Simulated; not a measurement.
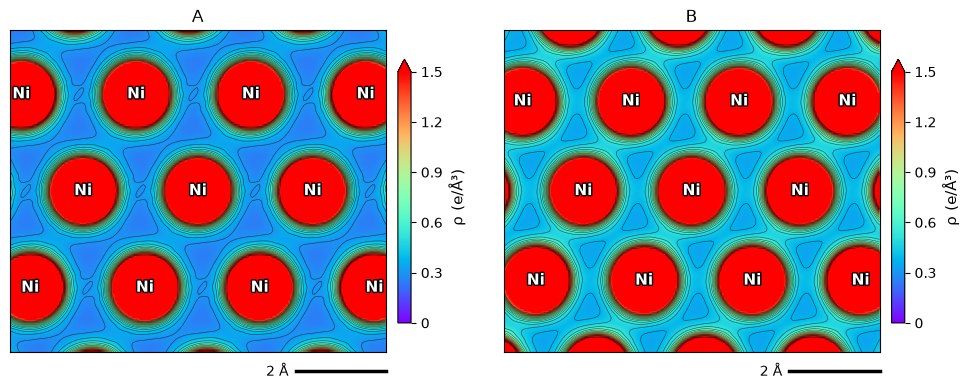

Ni. The valence electron density of two cells that differ in size and shape, on the (010) plane of each (indices in the axes of the calculation cell), at one length scale and on one colour scale: A has 11.2 Å³ an atom and B 9.1.

Space group I4/mmm; spin-polarised.

These are results of DFT PBEsol, scalar-relativistic, plane waves, PAW, not measurements.

In a PAW calculation such maps are meaningful between the atoms, not at the nuclei.

The larger cell:

```
Ni
1.0
     0.00000    1.73158    1.87010
     1.73158    0.00000    1.87010
     1.73158    1.73158    0.00000
Ni
1
Direct
  0.00000 0.00000 0.00000
```

The smaller cell: a = 2.404 Å, b = 2.404 Å, c = 2.253 Å, α = 62.06°, β = 62.06°, γ = 55.88°.

### What changes from the larger cell to the smaller?

From the larger cell to the smaller, the shortest Ni–Ni contact goes from 2.45 to 2.25 Å, and the density at its midpoint from 0.34 to 0.47 e/Å³; the pressure goes from −14 to 42 GPa; the largest moment (Ni) goes from 0.7 to 0.6 μB.

Two timed runs behind this (PBEsol single point) took 14 s of wall time each, on 2 threads of AMD EPYC 9R45 (Zen 5). Launch command: `dft run input.yaml --threads 2 --pin off --max-ram 5120MiB --backend cpu --events-out ev --progress --plain --runs-dir out`. The hosts were shared with other jobs. The program was a development build.
